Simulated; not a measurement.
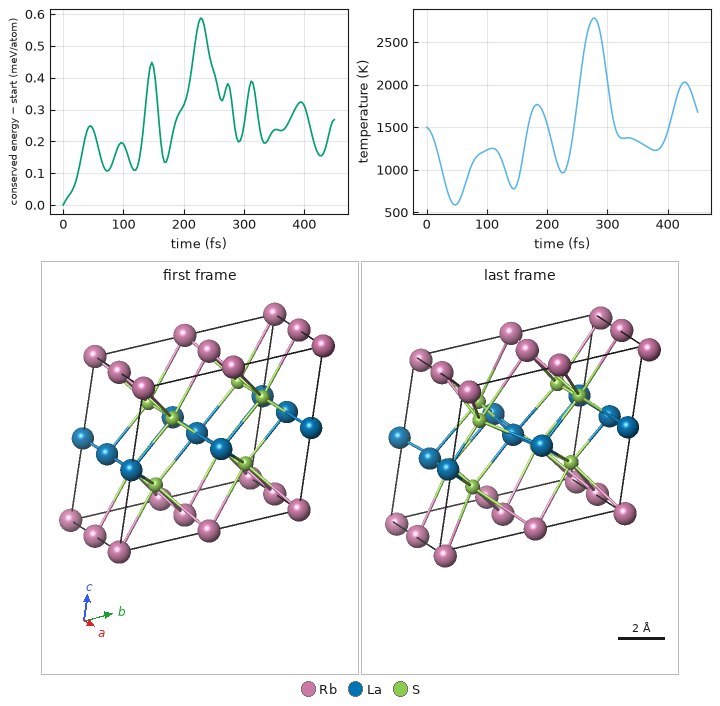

Molecular dynamics of a 16-atom cell of RbLaS$_{2}$ (set up in R-3m), 450 fs long. Style: ball-and-stick. Shown: the reduced simulation cell, slightly off an axis. Bonds to atoms that aren't drawn are left out. Lengths and directions refer to the drawn axes.

These are results of DFT PBEsol, scalar-relativistic, plane waves, PAW, not measurements. Settings: plane-wave cutoff 420 eV; k-point mesh 1 × 1 × 1; Fermi-Dirac smearing 0.05 eV; Nosé-Hoover thermostat (NVT); set temperature 1500 K; time step 3 fs; thermostat time 50.0 fs.

Input
```yaml
crystal:
  lattice:
    - [-4.296, -2.480297, 7.643333]
    - [4.296, -2.480297, 7.643333]
    - [0.0, 4.960594, 7.643333]
  atoms:
    - { symbol: Rb, position: [0.0, 0.0, 0.0] }
    - { symbol: La, position: [0.5, 0.5, 0.5] }
    - { symbol: S, position: [0.2337, 0.2337, 0.2337] }
    - { symbol: S, position: [0.7663, 0.7663, 0.7663] }
    - { symbol: Rb, position: [0.5, 0.5, 0.0] }
    - { symbol: La, position: [0.0, 0.0, 0.5] }
    - { symbol: S, position: [0.7337, 0.7337, 0.2337] }
    - { symbol: S, position: [0.2663, 0.2663, 0.7663] }
    - { symbol: Rb, position: [0.5, 0.0, 0.5] }
    - { symbol: La, position: [0.0, 0.5, 0.0] }
    - { symbol: S, position: [0.7337, 0.2337, 0.7337] }
    - { symbol: S, position: [0.2663, 0.7663, 0.2663] }
    - { symbol: Rb, position: [0.0, 0.5, 0.5] }
    - { symbol: La, position: [0.5, 0.0, 0.0] }
    - { symbol: S, position: [0.2337, 0.7337, 0.7337] }
    - { symbol: S, position: [0.7663, 0.2663, 0.2663] }
basis:
  ecutwfc: 420.0
kpoints:
  mp_grid: { grid: [1, 1, 1] }
hamiltonian:
  xc: pbesol
scf:
  occupations: { method: fermi_dirac, width: 0.05 }
  lower_state_search: "off"
md:
  timestep: 3.0
  n_steps: 150
  ensemble: nvt_nose_hoover
  temperature: 1500.0
  initial_velocities: maxwell_boltzmann
  seed: 326893
  nose_hoover: { tau: 50.0, chain_length: 3 }
```

Command:
```bash
dft run input.yaml --threads 1 --pin off --max-ram 3072MiB --backend cpu --events-out ev --progress --plain --runs-dir out
```

> Is this trajectory numerically sound?

The conserved quantity stays between 0 and 0.59 meV per atom of its start. A straight-line fit has a slope that amounts to +0.14 meV per atom over 450 fs (under 0.1 % of the mean kinetic energy), and the ripple about it is 0.2 % of the kinetic energy's fluctuation. With a drift under 2 % and a ripple under 7 %, the integration is accurate. Over the second half the temperature averages 1706 K (spread ±498 K). The potential energy in the second half lies on average 167 meV per atom above the first frame.

Cost: a run of the PBEsol dynamics calculation behind this (16 atoms in its input) needed 7.1 min (wall time) on one thread of Intel Xeon Platinum 8259CL (Skylake/Cascade Lake). The host was shared, so the time is rough. The program was a development build.
